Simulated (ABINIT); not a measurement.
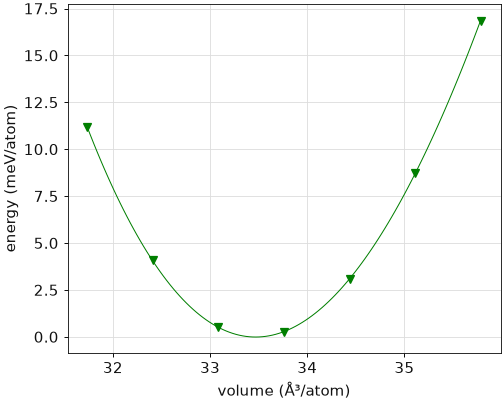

The plot gives the computed energy against volume.

How it was computed, with ABINIT 10.8.3: plane-wave DFT, no spin polarisation; energies at scaled volumes of the given cell, shape and fractions fixed, counted from the fit's minimum, third-order Birch-Murnaghan fit. Level: PBEsol.

### For which of these solids was it computed?
A. MgTe, F-43m (No. 216)
B. TaN, P-6m2 (No. 187)
C. Au, P-1 (No. 2)

A, MgTe: energy from 0.24 meV/atom to 16.86 meV/atom, V0 33.47 Å³/atom, B0 37.1 GPa. The others give: TaN, energy from 0.37 meV/atom to 60.13 meV/atom, V0 10.62 Å³/atom, B0 361 GPa; Au, energy from 0 meV/atom to 102 meV/atom, V0 18.44 Å³/atom, B0 152 GPa.

For Au, limits of the calculation: the fit and the printed pressures may not fully agree, or the minimum may lie near the end of the range; pressures at fixed basis lie under the slope of the energies; spin-orbit coupling left out, heavy elements; the atomic fractions, and in a volume scan the shape, are frozen while scaling, which makes layered, chain and framework solids too stiff.

For MgTe, limits of the calculation: pressures at fixed basis lie under the slope of the energies.

For TaN, limits of the calculation: pressures at fixed basis lie under the slope of the energies; the atomic fractions, and in a volume scan the shape, are frozen while scaling, which makes layered, chain and framework solids too stiff.

Run times: 3 timed runs behind this (PBEsol equation of state; inputs of 2 atoms) took 2 to 20 min of wall time each, on one thread of Arm Neoverse V1 or Arm Neoverse V2. Launch command: `abinit run.abi > log 2>&1`. The hosts were shared, so the times are rough.
